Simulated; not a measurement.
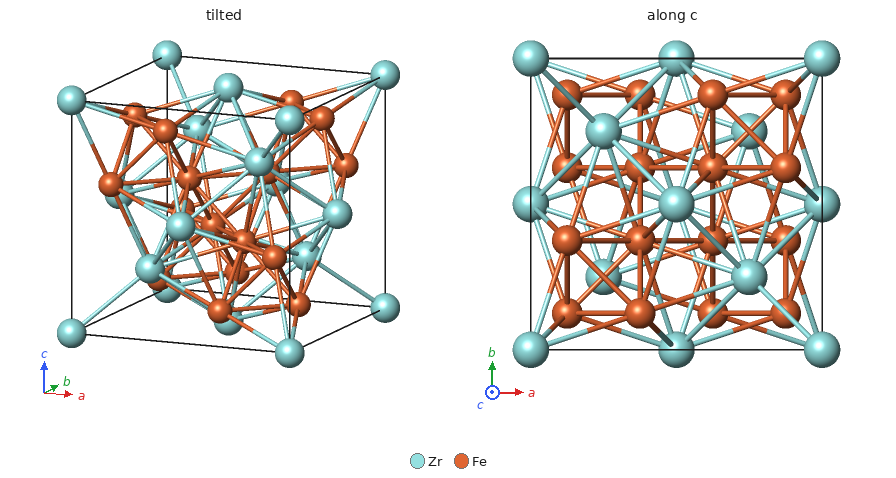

The figure gives a ball-and-stick picture of the atoms, viewed slightly off an axis and along the c axis. The conventional unit cell is drawn as a box. Cell: a = 7.03 Å, b = 7.03 Å, c = 7.03 Å, α = 90.00°, β = 90.00°, γ = 90.00°.

Origin of the cell: a structure as deposited in the Crystallography Open Database. Earlier steps of the study may have refined or changed the cell and positions. The program was used for an electronic-structure calculation on it.

Explain the picture.

The structure is one of ZrFe₂. It belongs to space group Fd-3m (No. 227) and has a face-centred cubic lattice. Among the common structure types it is cubic Laves phase (C15, MgCu₂ type). Cell content: 8 Zr, 16 Fe, that is 8 formula units. Each Zr has twelve Fe and four Zr (about 2.9 Å to Fe, 3.0 Å to Zr). Fe is linked to six Zr and six Fe (about 2.9 Å to Zr, 2.5 Å to Fe). The bonds build a three-dimensional framework.

Calculation details: unnamed code, DFT PBEsol, scalar-relativistic, plane waves, PAW; a 420 eV plane-wave basis, k-points about 0.15 Å⁻¹ apart, Gaussian smearing of 0.1 eV, collinear spins.

Which atoms carry magnetic moments in this run, and how do they order?

The state reached is ferrimagnetic. Sizes: Zr 0.4 μB and Fe 1.9 μB; net moment 6.2 μB in the run's cell of 6 atoms.

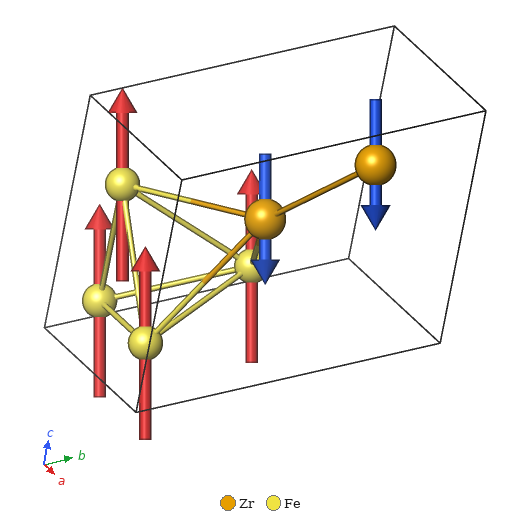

Site moments above 0.25 μB as arrows, small induced ones on non-metal atoms left out (red along the largest or up, blue against, purple across). The run's cell of 6 atoms is drawn, so axes and origin can differ from the first picture.

What is the electronic character?

No gap: in this calculation bands cross the Fermi level.

How charged are the atoms, by the Bader scheme?

Zr +1.22 e; Fe -0.61 e.

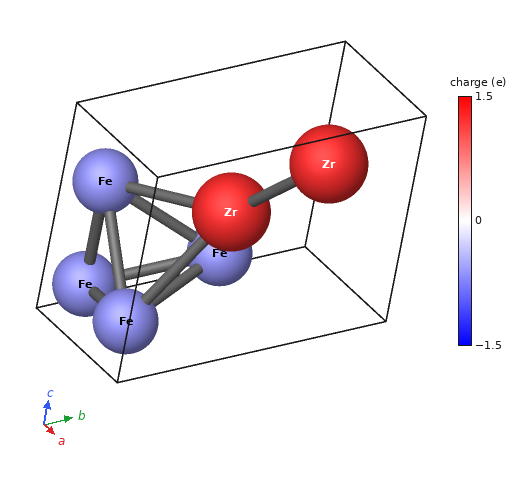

The atoms coloured by those charges. The run's cell of 6 atoms is drawn, so axes and origin can differ from the first picture.

Is this the optimised geometry for these settings?

No. All forces vanish to within 0.01 eV/Å. The pressure is -7.3 GPa, so the cell would contract.

Timing: the PBEsol single point behind this (6 atoms in its input) took 2.6 min of wall time on one thread of Arm Neoverse V2. Command: `dft run input.yaml --threads 1 --pin off --max-ram 2560MiB --backend cpu --events-out ev --progress --plain --runs-dir out`. The host was shared with other jobs. The program was a development build.
